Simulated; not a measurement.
Consider Al2O3.

Input

```
crystal:
  lattice:
    - [2.3988000139, 1.3849478338, 4.4627087]
    - [-2.3988000139, 1.3849478338, 4.4627087]
    - [0.0, -2.7698956675, 4.4627087]
  atoms:
    - { symbol: Al, position: [0.69319815, 0.69319815, 0.69319815] }
    - { symbol: Al, position: [0.30680185, 0.30680185, 0.30680185] }
    - { symbol: Al, position: [0.5, 0.5, 0.5] }
    - { symbol: Al, position: [0.0, 0.0, 0.0] }
    - { symbol: O, position: [0.10797252, 0.39603771, 0.72036147] }
    - { symbol: O, position: [0.27963853, 0.89202748, 0.60396229] }
    - { symbol: O, position: [0.60396229, 0.27963853, 0.89202748] }
    - { symbol: O, position: [0.39603771, 0.72036147, 0.10797252] }
    - { symbol: O, position: [0.72036147, 0.10797252, 0.39603771] }
    - { symbol: O, position: [0.89202748, 0.60396229, 0.27963853] }
hamiltonian:
  xc: pbe
  pseudopotentials: { kind: paw }
kpoints:
  mp_grid: { grid: [5, 5, 5] }
scf:
  occupations: { method: fermi_dirac, width: 0.05 }
output:
  forces: true
  stress: true
  eigenvalues: true
  write_density: true
  write_potential: true
  elf: true
  volumetric_format: npy
relax:
  f_tol: 0.01
  max_steps: 40
  cell: { stress_tol: 0.05, p_target: 20.0 }
```

Run with:

```sh
dft run input.yaml --threads 4 --pin off --max-ram 11264MiB --backend cpu --events-out ev --progress --plain --runs-dir out
```

Below, planes, directions and counts refer to the conventional cell (a = 4.73 Å, b = 4.73 Å, c = 13.04 Å, α = 90.00°, β = 90.00°, γ = 120.00°).

The fields are those of the relaxed geometry.

Space group R-3; a cell that goes back to a database of computed crystals (as listed there, or changed since), not necessarily the ambient phase; computed pressure about 20 GPa in this cell.

The calculation used Kohn-Sham DFT of a periodic cell, PBE, built-in PAW.

**Predict the valence pseudo-density and electron localisation function between the atoms.**

Al–O (1.80 Å): ρ is about 0.74 e/Å³ halfway; the ELF peaks at about 0.85 in the valence shell of O, 0.7 Å from its nucleus, and is about 0.85 at the midpoint.
Al–Al (2.55 Å): ρ at the midpoint is about 0.23 e/Å³; the ELF is about 0.15 at the midpoint (no localised pair shows between them).
Al–O (1.87 Å): ρ is about 0.61 e/Å³ halfway; the ELF peaks at about 0.85 in the valence shell of O, 0.7 Å from its nucleus, and is about 0.80 at the midpoint.
Al–O (2.01 Å): ρ at the midpoint is about 0.49 e/Å³; the ELF peaks at about 0.85 in the valence shell of O, 0.7 Å from its nucleus, and is about 0.70 at the midpoint.

**Does the calculation make it a metal, or give it a gap?**

It is gapped, with a Kohn–Sham gap of 6.5 eV at the computed k-points (the band edges may lie off the mesh, which would make the gap smaller).

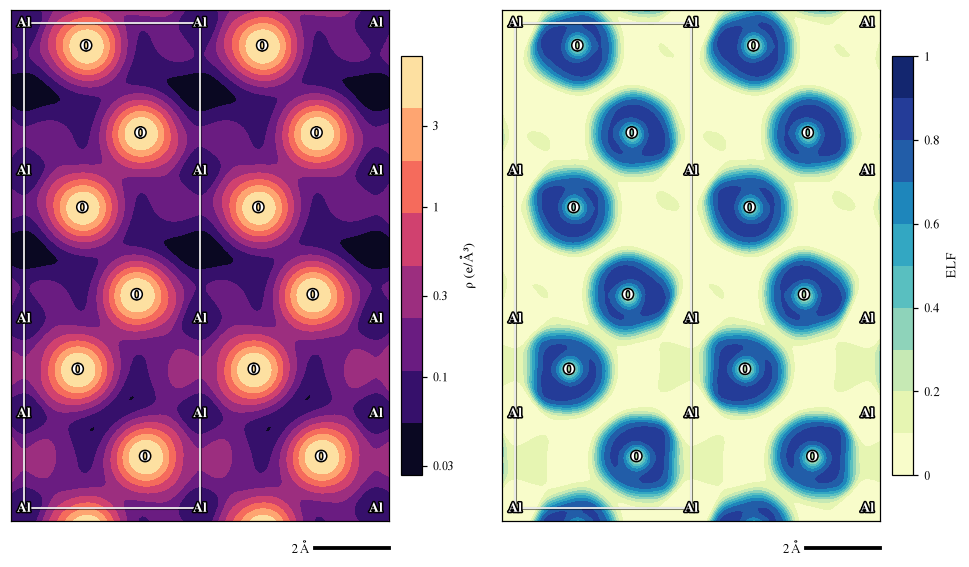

Computed valence pseudo-density and electron localisation function on the (100) plane of the conventional cell, in this order. 

The density is the valence pseudo-density of a PAW calculation; it isn't the true density close to the nuclei.

Timing: a run of the PBE cell relaxation behind this (10 atoms in its input) took 9.7 s (wall time) on 4 threads of Arm Neoverse V2, with a peak memory of 0.42 GiB. The host was shared, so the time is rough. The program was a development build.
